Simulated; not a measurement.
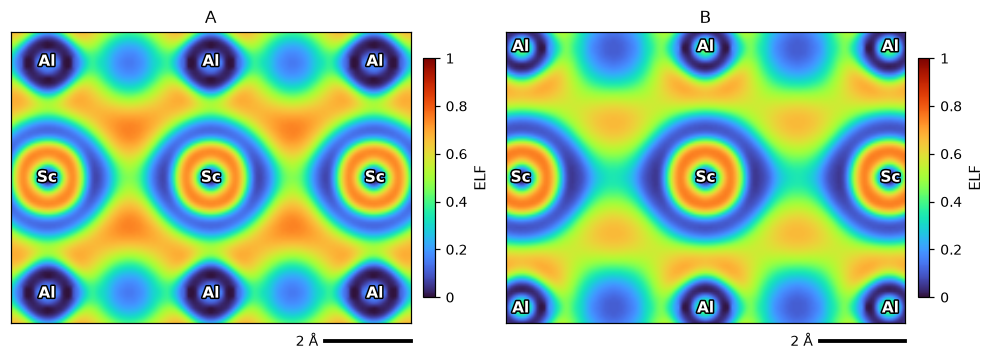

ScAl3. The ELF of two cells that differ in size, on the (101) plane of each (indices in the axes of the calculation cell), at one length scale and on one colour scale; one has 14.0 and the other 20.1 Å³ an atom.

All numbers below come from an electronic-structure code, DFT PBEsol, scalar-relativistic, plane waves, PAW.

The larger cell:

```
CELL_PARAMETERS angstrom
4.31558 0.00000 0.00000
0.00000 4.31558 0.00000
0.00000 0.00000 4.31558
ATOMIC_POSITIONS crystal
Sc 0.00000 0.00000 0.00000
Al 0.50000 0.00000 0.50000
Al 0.00000 0.50000 0.50000
Al 0.50000 0.50000 0.00000
```

The smaller cell: a = 3.827 Å, b = 3.827 Å, c = 3.827 Å, α = 90.00°, β = 90.00°, γ = 90.00°.

> Which panel shows the smaller cell, and what does the compression change?

Panel A is the smaller cell, by 30 % in volume. From the larger cell to the smaller, the shortest Sc–Al contact goes from 3.05 to 2.71 Å, and the density at its midpoint from 0.14 to 0.22 e/Å³, the ELF there from 0.35 to 0.25; the pressure goes from −11 to 25 GPa.

Of two timed runs behind this (PBEsol single point; inputs of 4 atoms), the shorter needed 6.5 s of wall time and the longer 8.7 s, on one thread of AMD EPYC 7R43 (Zen 3). The hosts were shared with other jobs. The program was a development build.
